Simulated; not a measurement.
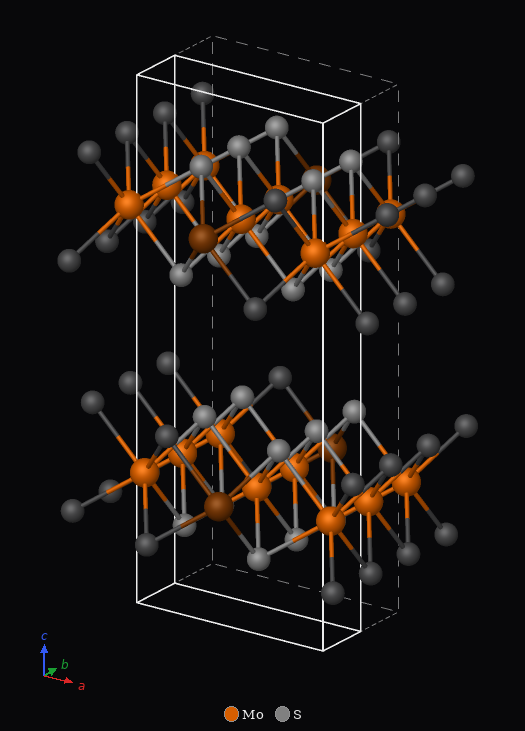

Structure drawing (ball-and-stick), viewed slightly off an axis. Shown are 1×2×1 repeats of the conventional unit cell, one of them outlined in solid lines. Bonded neighbours in the next cells are drawn too, in fainter colours.

MoS$_{2}$, space group C2/m (No. 12), a = 5.52 Å, b = 3.19 Å, c = 14.77 Å, α = 90.00°, β = 100.76°, γ = 90.00°.

Results below were computed with DFT PBE, scalar-relativistic, plane waves, PAW; the settings were plane waves to 420 eV, k-points about 0.23 Å⁻¹ apart, Gaussian smearing of 0.05 eV, no spin polarisation.

Predict the gap.

Answer. A semiconductor at this level, with a gap of 1.54 eV on the k-mesh (the true edges may lie between mesh points, so the gap can be somewhat smaller).

What is the computed pressure?

Answer. The computed pressure is 0.0 GPa, close to zero.

The structure comes from a structure as deposited in the Crystallography Open Database. The cell was then strained or its atoms displaced on purpose. It went into a calculation with the program.

Cost: a run of the PBE single point behind this (6 atoms in its input) needed 8.5 s (wall time) on 2 threads of virtual AMD Turin (Zen 5), with a peak memory of 0.64 GiB. The host was shared with other jobs. The program was a development build.
